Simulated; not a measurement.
Cell and atoms:

```xyz
12
Lattice="3.5170 0.0000 0.0000 0.0000 3.5556 0.0000 0.0000 0.0000 14.3482" Properties=species:S:1:pos:R:3 pbc="T T T"
Ti    0.0000    0.0000    9.6297
Ti    1.7585    0.0000    2.9555
Ti    0.0000    1.7778   12.3656
Ti    1.7585    1.7778    5.6915
Si    0.0000    0.0000    5.1242
Si    1.7585    0.0000   11.7983
Si    0.0000    1.7778    3.5228
Si    1.7585    1.7778   10.1969
Si    0.0000    0.0000    0.9827
Si    1.7585    0.0000    7.6568
Si    0.0000    1.7778    7.6643
Si    1.7585    1.7778    0.9902
```

> Characterise the structure given above.

The material is TiSi2. It takes space group Pmm2 (No. 25) on a primitive orthorhombic lattice. Content of the cell: 4 Ti, 8 Si (Z = 4). By contacts within bonding range, the coordination numbers are Ti 6 to 10 (mean 9.0) and Si 6 to 8 (mean 7.5). Some metal-metal contacts may not be counted. The contacts within bonding distance build TiSi2 layers parallel to (001).

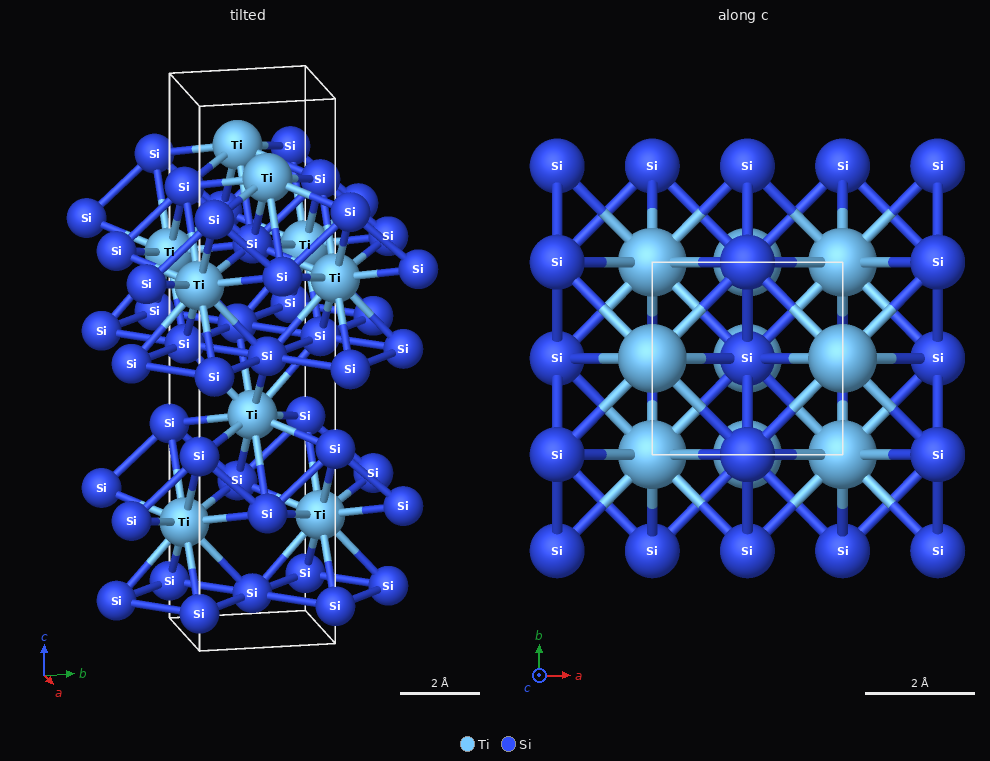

Structure drawing (ball-and-stick), viewed slightly off an axis and along the c axis. The frame is the conventional unit cell; atoms at its boundary are shown with their periodic copies. Some neighbours outside the box are added.

The initial geometry was a structure listed in the Materials Project. The crystal was then opened or pressed together across a cut. The program was used for an electronic-structure calculation on it.

At this level of theory the run's own cell isn't at rest (forces up to 1.4 eV/Å), so its distances can differ from those at equilibrium, the more so the softer the solid.

Time and hardware: a run of the PBEsol single point behind this (12 atoms in its input) took 64 s on 2 threads of Arm Neoverse V2, with a peak memory of 1.1 GiB. Command: `dft run input.yaml --threads 2 --pin off --max-ram 5120MiB --backend cpu --events-out ev --progress --plain --runs-dir out`. The host was shared, so the time is rough. The program was a development build.
